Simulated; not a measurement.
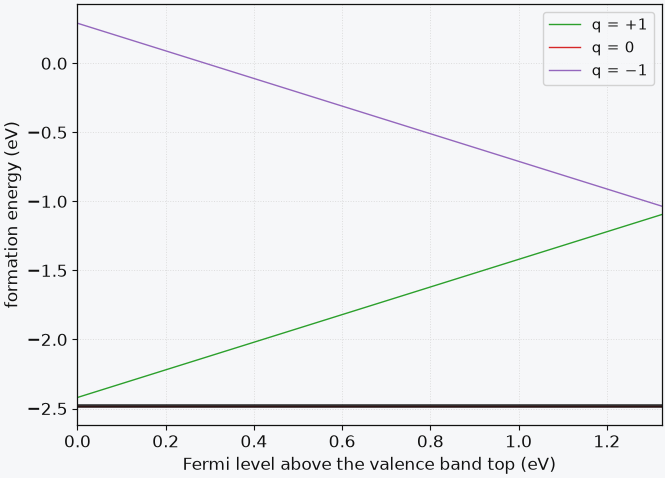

Plotted: formation energy of each charge state against the Fermi level for substitution (removed Sn, added Si) in ZnSnO₃. The thick line follows the lowest charge state; the axis spans the host's computed gap.

Cell as given: a = 5.681 Å, b = 5.681 Å, c = 5.681 Å, α = 56.43°, β = 56.43°, γ = 56.43°; 10 atoms.

Computed with an electronic-structure code: charge states of a point defect in a periodic supercell, each relaxed, energies over the elements' standard states with the Fermi level at the host's valence band top, point-charge and potential alignment terms added, no band filling term, levels over that top; plane waves with PAW datasets; energies extrapolated to zero smearing. Level: PBE, allowed.

- host atoms in supercell: 40
- wave cutoff: 420 eV
- k mesh: 2×2×2
- occupations: Gaussian
- smearing width: 0.01 eV
- k shift: (0.5, 0.5, 0.5) (mesh steps)
- start displacement: 0 Å
- defect kind: substitution
- removed element: Sn
- added element: Si
- defect place: (0.1502, 0.1502, 0.1502) (fraction of the host cell vector)
- host gap: 1.324 eV
- static dielectric xx yy zz: (13.64, 13.64, 22.46)

At which Fermi levels does the stable charge change?

Charge 0 is the lowest at every Fermi level in the gap, so no transition level lies inside it.

Which charge is stable in p-type, intrinsic and n-type conditions?

The lowest state is 0 at the valence band top, 0 at mid-gap and 0 at the conduction band bottom, 1.32 eV higher.

What is the formation energy at mid-gap?

With the Fermi level at mid-gap the formation energy is −2.5 eV against the elements' standard states.

Limits of the calculation: a crossing between the sampled k points may be missed; charged cell in a neutralising background; coarse k mesh; fractional moment from partly filled bands; narrow smearing for a metal; potential alignment in doubt; small supercell; symmetry that the supercell leaves at the site kept.

Wall-clock times with 40 atoms in the input: PBE single point, 3.1 s on 4 threads of Intel Xeon Platinum 8488C (Sapphire Rapids); PBE relaxation (3 runs), 1.8 to 3.7 min each on 4 threads of Arm Neoverse V1. Launch command: `dft run input.yaml --threads 4 --pin off --max-ram 10240MiB --backend cpu --events-out ev --progress --plain --runs-dir out`. The times give a sense of scale, and aren't a controlled comparison. The machines were shared with other jobs. The program was a development build.
